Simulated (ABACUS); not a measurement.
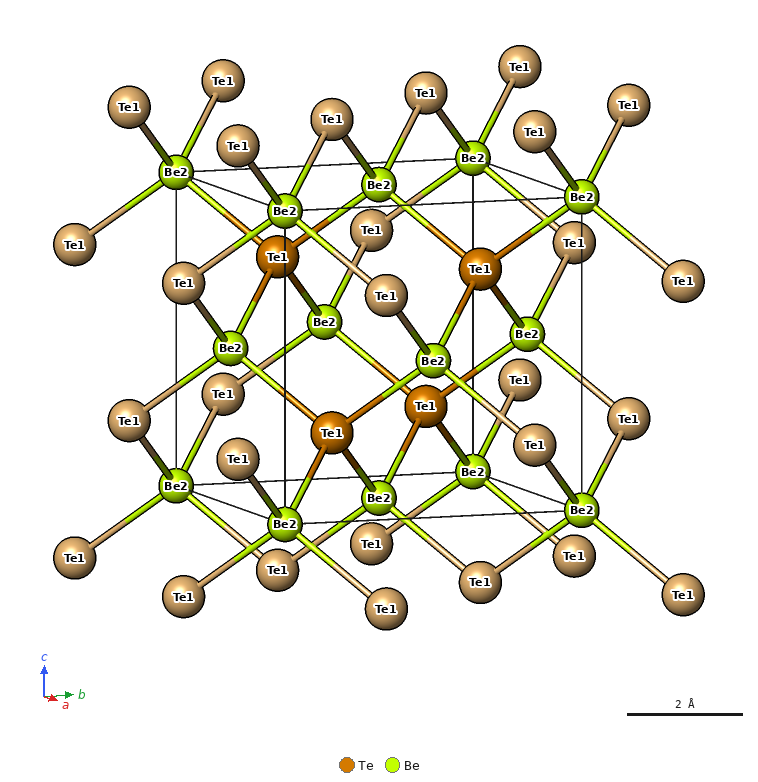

*The input geometry (ball-and-stick view of the cell 4 times as large as that of the calculation, set on its symmetry axes, seen slightly off an axis; neighbours outside the cell are drawn fainter; atoms are numbered from 1 in the order of the input).*

Near neighbours in the crystal (not all of them lie inside the picture): Te has 4 Be at 2.40 Å; Be has 4 Te at 2.40 Å.

BeTe: band-structure run (part 1 of 2)

BeTe (2 atoms in the cell), computed with Kohn-Sham DFT of a periodic cell, TPSS, SG15 ONCV 1.2 PBE, no spin polarisation (ABACUS 3.10.1).

The structure derives from an entry of the Crystallography Open Database.

**Log**
```
ABACUS v3.10.1

               Atomic-orbital Based Ab-initio Computation at UStc

 ------------------------------------------------------------------------------------

 READING GENERAL INFORMATION
                           global_out_dir = OUT.BeTe/
                           global_in_card = INPUT
                               pseudo_dir = ./
                              orbital_dir =
                                    DSIZE = 4
                                    GSIZE = 1

 READING UNITCELL INFORMATION
                                    ntype = 2
                  lattice constant (Bohr) = 1.88973
              lattice constant (Angstrom) = 1

 READING ATOM TYPE 1
                               atom label = Te
                      L=0, number of zeta = 1
                      L=1, number of zeta = 1
                      L=2, number of zeta = 1
             number of atom for this type = 1

 READING ATOM TYPE 2
                               atom label = Be
                      L=0, number of zeta = 1
                      L=1, number of zeta = 1
                      L=2, number of zeta = 1
             number of atom for this type = 1

                        TOTAL ATOM NUMBER = 2
DIRECT COORDINATES
    atom                   x                   y                   z     mag                  vx                  vy                  vz
taud_Te1            0.2500000000        0.2500000000        0.2500000000  0.0000        0.0000000000        0.0000000000        0.0000000000
taud_Be1            0.0000000000        0.0000000000        0.0000000000  0.0000        0.0000000000        0.0000000000        0.0000000000

                          Volume (Bohr^3) = 286.857
                             Volume (A^3) = 42.5078

 Lattice vectors: (Cartesian coordinate: in unit of a_0)
                   +0               +2.77               +2.77
                +2.77                  +0               +2.77
                +2.77               +2.77                  +0
 Reciprocal vectors: (Cartesian coordinate: in unit of 2 pi/a_0)
            -0.180505           +0.180505           +0.180505
            +0.180505           -0.180505           +0.180505
            +0.180505           +0.180505           -0.180505
 The esolver type has been set to : ksdft_pw

                PAO radial cut off (Bohr) = 10

 Read in pseudopotential file is Te_ONCV_PBE-1.2.upf
                     pseudopotential type = NC
          exchange-correlation functional = PBE
                 nonlocal core correction = 0
                        valence electrons = 16
                                     lmax = 2
                           number of zeta = 0
                     number of projectors = 6
                           L of projector = 0
                           L of projector = 0
                           L of projector = 1
                           L of projector = 1
                           L of projector = 2
                           L of projector = 2
 XC functional updated to : MGGA_X_TPSS+MGGA_C_TPSS
          exchange-correlation functional = MGGA_X_TPSS+MGGA_C_TPSS
                PAO radial cut off (Bohr) = 10

 Read in pseudopotential file is Be_ONCV_PBE-1.2.upf
                     pseudopotential type = NC
          exchange-correlation functional = PBE
                 nonlocal core correction = 0
                        valence electrons = 4
                                     lmax = 1
                           number of zeta = 0
                     number of projectors = 4
                           L of projector = 0
                           L of projector = 0
                           L of projector = 1
                           L of projector = 1
 XC functional updated to : MGGA_X_TPSS+MGGA_C_TPSS
          exchange-correlation functional = MGGA_X_TPSS+MGGA_C_TPSS
     initial pseudo atomic orbital number = 0

 SETUP THE ELECTRONS NUMBER
            electron number of element Te = 16
      total electron number of element Te = 16
            electron number of element Be = 4
      total electron number of element Be = 4
            AUTOSET number of electrons:  = 20
                           occupied bands = 10
                                   NBANDS = 20
                                   NLOCAL = 18

%%%%%%%%%%%%%%%%%%%%%%%%%%%%%%%%%%%%%%%%%%%%%%%%%%%%%%%%%%%%%%%%%%%%%%%%%%%%%%%%%%%%%%%%%%%%%%%%%%%%%%%%%%
 Warning: the number of valence electrons in pseudopotential > 6 for Te: [Kr] 4d10 5s2 5p4
 Warning: the number of valence electrons in pseudopotential > 2 for Be: [He] 2s2
 Pseudopotentials with additional electrons can yield (more) accurate outcomes, but may be less efficient.
 If you're confident that your chosen pseudopotential is appropriate, you can safely ignore this warning.
%%%%%%%%%%%%%%%%%%%%%%%%%%%%%%%%%%%%%%%%%%%%%%%%%%%%%%%%%%%%%%%%%%%%%%%%%%%%%%%%%%%%%%%%%%%%%%%%%%%%%%%%%%

 SETUP THE PLANE WAVE BASIS
 energy cutoff for charge/potential (unit:Ry) = 412
            fft grid for charge/potential = [ 48, 48, 48 ]
                        fft grid division = [ 1, 1, 1 ]
        big fft grid for charge/potential = [ 48, 48, 48 ]
                                     nbxx = 27648
                                     nrxx = 27648

 SETUP PLANE WAVES FOR CHARGE/POTENTIAL
                    number of plane waves = 40533
                         number of sticks = 1555

 PARALLEL PW FOR CHARGE/POTENTIAL
     PROC   COLUMNS(POT)             PW
        1            389          10134
        2            388          10133
        3            389          10134
        4            389          10132
 --------------- sum -------------------
        4           1555          40533
                            number of |g| = 380
                                  max |g| = 37.1437
                                  min |g| = 0.260658

----------- Double Check Mixing Parameters Begin ------------
mixing_type: broyden
mixing_beta: 0.7
mixing_gg0: 1
mixing_gg0_min: 0.1
mixing_ndim: 8
----------- Double Check Mixing Parameters End ------------

 LATTICE VECTORS: (CARTESIAN COORDINATE: IN UNIT OF A0)
                   +0               +2.77               +2.77
                +2.77                  +0               +2.77
                +2.77               +2.77                  +0
                       right hand lattice = 1
                                   NORM_A = 3.91737
                                   NORM_B = 3.91737
                                   NORM_C = 3.91737
                           ALPHA (DEGREE) = 60
                           BETA  (DEGREE) = 60
                           GAMMA (DEGREE) = 60

 The lattice vectors have been changed (STRU_SIMPLE.cif)

(for optimal symmetric configuration:)
                             BRAVAIS TYPE = 3
                     BRAVAIS LATTICE NAME = 03. Cubic F (face-centered)
                                    ibrav = 3
                                    IBRAV = 3
                                  BRAVAIS = FACE CENTERED CUBIC
                       LATTICE CONSTANT A = 5.54
Original cell was already a primitive cell.
                        ROTATION MATRICES = 48
              PURE POINT GROUP OPERATIONS = 24
                   SPACE GROUP OPERATIONS = 24
                                       C2 = 3
                                       C3 = 8
                                       C4 = 0
                                       C6 = 0
                                       S1 = 6
                                       S3 = 0
                                       S4 = 6
                                       S6 = 0
                              POINT GROUP = T_d
                                       C2 = 3
                                       C3 = 8
                                       C4 = 0
                                       C6 = 0
                                       S1 = 6
                                       S3 = 0
                                       S4 = 6
                                       S6 = 0
               POINT GROUP IN SPACE GROUP = T_d

 SETUP K-POINTS
                                    nspin = 1
                   Input type of k points = Monkhorst-Pack(Gamma)
                                   nkstot = 125
                       right hand lattice = 1
(for reciprocal lattice: )
                             BRAVAIS TYPE = 2
                     BRAVAIS LATTICE NAME = 02. Cubic I (body-centered)
                                    ibrav = 2
                       right hand lattice = 1
(for k-lattice: )
                             BRAVAIS TYPE = 2
                     BRAVAIS LATTICE NAME = 02. Cubic I (body-centered)
                                    ibrav = 2
                       right hand lattice = 1
                        ROTATION MATRICES = 48
                               nkstot_ibz = 10
K-POINTS REDUCTION ACCORDING TO SYMMETRY
     IBZ    DIRECT_X    DIRECT_Y    DIRECT_Z  WEIGHT  ibz2bz
       1  0.00000000  0.00000000  0.00000000  0.0080       0
       2  0.20000000  0.20000000  0.20000000  0.0640       1
       3  0.40000000  0.40000000  0.40000000  0.0640       2
       4  0.20000000  0.20000000  0.00000000  0.0480       6
       5  0.40000000  0.40000000  0.20000000  0.1920       7
       6 -0.40000000  0.40000000  0.40000000  0.1920       8
       7  0.40000000  0.20000000  0.20000000  0.0960       9
       8  0.40000000  0.40000000  0.00000000  0.0480      12
       9 -0.20000000  0.40000000  0.40000000  0.0960      13
      10 -0.40000000  0.40000000  0.20000000  0.1920      38

                               nkstot now = 10
[... K-POINTS DIRECT COORDINATES: 10 rows ...]

           k-point number in this process = 10
       minimum distributed K point number = 10
[... stars of the k points ...]

[... K-POINTS CARTESIAN COORDINATES: 10 rows ...]

[... K-POINTS DIRECT COORDINATES: 10 rows ...]

 SETUP PLANE WAVES FOR WAVE FUNCTIONS
     energy cutoff for wavefunc (unit:Ry) = 103
              fft grid for wave functions = [ 48, 48, 48 ]
                    number of plane waves = 6375
                         number of sticks = 451

 PARALLEL PW FOR WAVE FUNCTIONS
     PROC   COLUMNS(POT)             PW
        1            112           1593
        2            113           1594
        3            113           1594
        4            113           1594
 --------------- sum -------------------
        4            451           6375

 SETUP NONLOCAL PSEUDOPOTENTIALS IN PLANE WAVE BASIS
 Te non-local projectors:
 projector 1 L=0
 projector 2 L=0
 projector 3 L=1
 projector 4 L=1
 projector 5 L=2
 projector 6 L=2
 Be non-local projectors:
 projector 1 L=0
 projector 2 L=0
 projector 3 L=1
 projector 4 L=1
      TOTAL NUMBER OF NONLOCAL PROJECTORS = 26

 Init Non-Local PseudoPotential table :
 Init Non-Local-Pseudopotential done.

                                     npwx = 1277

 -------------------------------------------
 SELF-CONSISTENT
 -------------------------------------------
                                 init_chg = atomic

 PW ALGORITHM --------------- ION=   1  ELEC=   1--------------------------------
 Notice: Threshold on eigenvalues was too large.
 hsover_error=0.2 > DRHO=0.0361566
 Origin diag ethr = 0.01
 New diag ethr = 0.000180783

 Density error is 0.036047042311
                          Error Threshold = 0.000180783023869
----------------------------------------------------------
     Energy           Rydberg                 eV
----------------------------------------------------------
 E_KohnSham     -201.2040862521      -2737.5220339117
 E_Harris       -200.1978511323      -2723.8315027555
 E_Fermi        0.7136522729         9.7097373026
----------------------------------------------------------

 PW ALGORITHM --------------- ION=   1  ELEC=   2--------------------------------

 Density error is 0.00230238800117
                          Error Threshold = 0.000180235211555
----------------------------------------------------------
     Energy           Rydberg                 eV
----------------------------------------------------------
 E_KohnSham     -201.2584856969      -2738.2621763292
 E_Harris       -200.9088504947      -2733.5051453575
 E_Fermi        0.7294888762         9.9252053443
----------------------------------------------------------

 PW ALGORITHM --------------- ION=   1  ELEC=   3--------------------------------

 Density error is 0.000183389623473
                          Error Threshold = 1.15119400058e-05
----------------------------------------------------------
     Energy           Rydberg                 eV
----------------------------------------------------------
 E_KohnSham     -201.2705666163      -2738.4265456702
 E_Harris       -201.2681700141      -2738.3939382240
 E_Fermi        0.7343015246         9.9906847841
----------------------------------------------------------

 PW ALGORITHM --------------- ION=   1  ELEC=   4--------------------------------

 Density error is 4.5515172801e-05
                          Error Threshold = 9.16948117367e-07
----------------------------------------------------------
     Energy           Rydberg                 eV
----------------------------------------------------------
 E_KohnSham     -201.2711782448      -2738.4348673025
 E_Harris       -201.2650408834      -2738.3513642174
 E_Fermi        0.7318041184         9.9567058304
----------------------------------------------------------

 PW ALGORITHM --------------- ION=   1  ELEC=   5--------------------------------

 Density error is 4.75836842715e-06
                          Error Threshold = 2.27575864005e-07
----------------------------------------------------------
     Energy           Rydberg                 eV
----------------------------------------------------------
 E_KohnSham     -201.2711631407      -2738.4346618005
 E_Harris       -201.2747404272      -2738.4833332814
 E_Fermi        0.7397498880         10.0648135710
----------------------------------------------------------

 PW ALGORITHM --------------- ION=   1  ELEC=   6--------------------------------

 Density error is 9.75215555943e-08
                          Error Threshold = 2.37918421357e-08
----------------------------------------------------------
     Energy           Rydberg                 eV
----------------------------------------------------------
 E_KohnSham     -201.2712019810      -2738.4351902502
 E_Harris       -201.2707560923      -2738.4291236232
 E_Fermi        0.7393413768         10.0592554923
----------------------------------------------------------

 PW ALGORITHM --------------- ION=   1  ELEC=   7--------------------------------

 Density error is 8.54165937505e-08
                          Error Threshold = 4.87607777971e-10
----------------------------------------------------------
     Energy           Rydberg                 eV
----------------------------------------------------------
 E_KohnSham     -201.2712043335      -2738.4352222579
 E_Harris       -201.2711509543      -2738.4344959963
 E_Fermi        0.7394359751         10.0605425677
```
